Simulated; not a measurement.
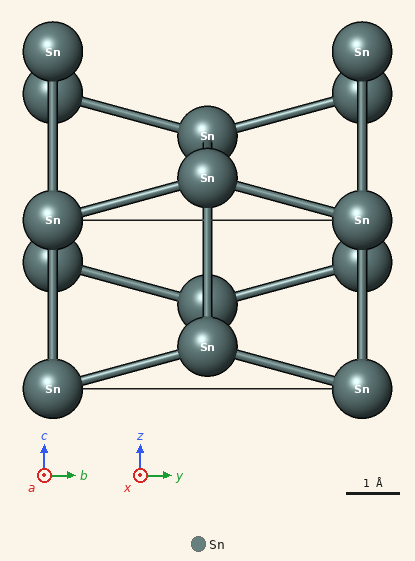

A scan of crystalline Sn (I4_1/amd): the ratio of the cell's length along z to its lengths across, counted as 1 for the reference, is changed at fixed volume (a c/a path), with the atoms kept at their fractional coordinates. x, y and z are the Cartesian axes of the input. The picture shows the reference cell. Style: ball-and-stick. Shown: the conventional cell (2 times the calculation's cell), repeated 1 × 1 × 2 with one cell outlined, along the a axis. Lengths and directions refer to the drawn axes.

Computed with DFT PBE, scalar-relativistic, plane waves, PAW. Settings: plane-wave cutoff 420 eV; k-point mesh 24 × 24 × 24; occupations gaussian; smearing width 0.15 eV; no spin polarisation. Energies (free energies at the smearing named) are counted from the relaxed crystal.

Input
```yaml
crystal:
  lattice:
    - [-2.9643162538, 2.9643162538, 1.616346965]
    - [2.9643162538, -2.9643162538, 1.616346965]
    - [2.9643162538, 2.9643162538, -1.616346965]
  atoms:
    - { symbol: Sn, position: [0.75, 0.25, 0.5] }
    - { symbol: Sn, position: [0.0, 0.0, 0.0] }
basis:
  ecutwfc: 420
kpoints:
  mp_grid: { grid: [24, 24, 24] }
hamiltonian:
  xc: pbe
scf:
  occupations: { method: gaussian, width: 0.15 }
output:
  forces: true
  stress: true
  eigenvalues: true
  write_density: true
  write_potential: true
  elf: true
  volumetric_format: npy
```

Run as
```bash
dft run input.yaml --threads 1 --pin off --max-ram 2560MiB --backend cpu --events-out ev --progress --plain --runs-dir out
```

### Give the energy at each point (the relative ratio: 0.85, 0.92, 0.96, 1.00, 1.05, 1.10, 1.20).

```
axial ratio over its reference value  E − E(ref) (meV/atom)
                                0.85                  102.0
                                0.92                   20.8
                                0.96                    3.4
                                1.00                    0.0
                                1.05                    9.0
                                1.10                   28.6
                                1.20                   85.9
```

Of the computed points the lowest is at the relative ratio 1.00, 0.0 meV/atom. At the ends of the scan the energy is 102.0 meV/atom (0.85) and 85.9 meV/atom (1.20). The distortion keeps the space group I4_1/amd. At the relative ratio 1.20 the cell of the drawing goes a 5.929 → 5.579 Å, b 5.929 → 5.579 Å, c 3.233 → 3.650 Å.

As a plot:

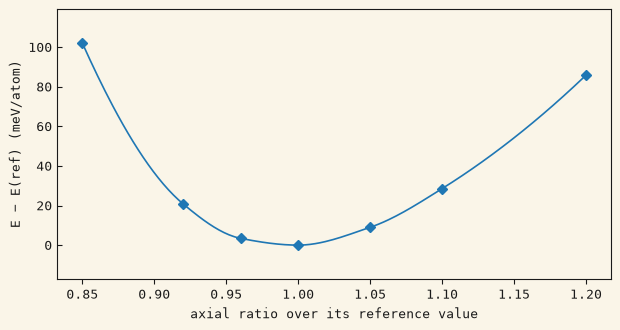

Run times: 7 of the runs behind this (PBE single point; inputs of 2 atoms) needed 53 to 81 s of wall time each (median 64 s), on one thread of Intel Xeon Platinum 8259CL (Skylake/Cascade Lake). The hosts were shared with other jobs. The program was a development build.
